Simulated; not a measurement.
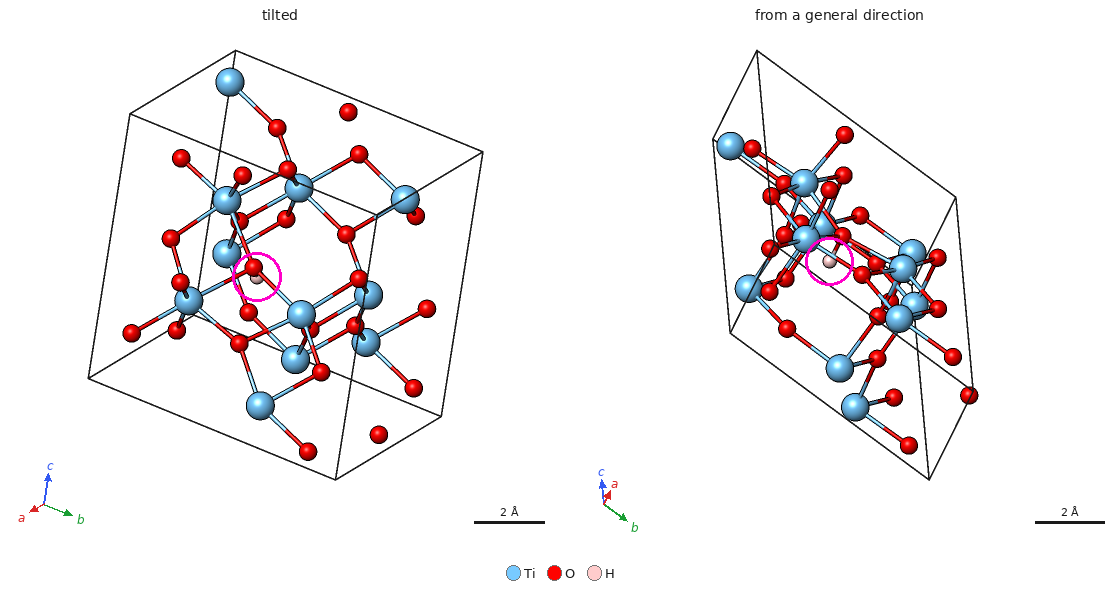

A ball-and-stick rendering, viewed slightly off an axis and from a general direction. The supercell is drawn as a box. The host is TiO₂, in a cell of 30 sites, and the cell is neutral. A ring marks the defect's site.

Question: What imperfection does the supercell contain?

Answer: An interstitial hydrogen atom. It is bonded to one O at about 1.0 Å. Some metal-metal contacts may not be counted.

Level of theory and settings: DFT PBE, scalar-relativistic, plane waves, PAW, plane-wave cutoff 420 eV, k-grid 2×2×2, Gaussian smearing of 0.02 eV, collinear spins.

Question: Is there a net moment in the defective cell?

Answer: Yes, a net moment of 0.5 μB per cell in this solution, though bands are partly filled on the k-mesh, so it needn't be a moment of the defect.

The atoms were relaxed in the host's cell with DFT PBE, scalar-relativistic, plane waves, PAW.

Time and hardware: the PBE relaxation behind this (31 atoms in its input) took 4 min of wall time on 8 threads of Arm Neoverse V2, with a peak memory of 2.1 GiB. The machine was shared with other jobs. The program was a development build.
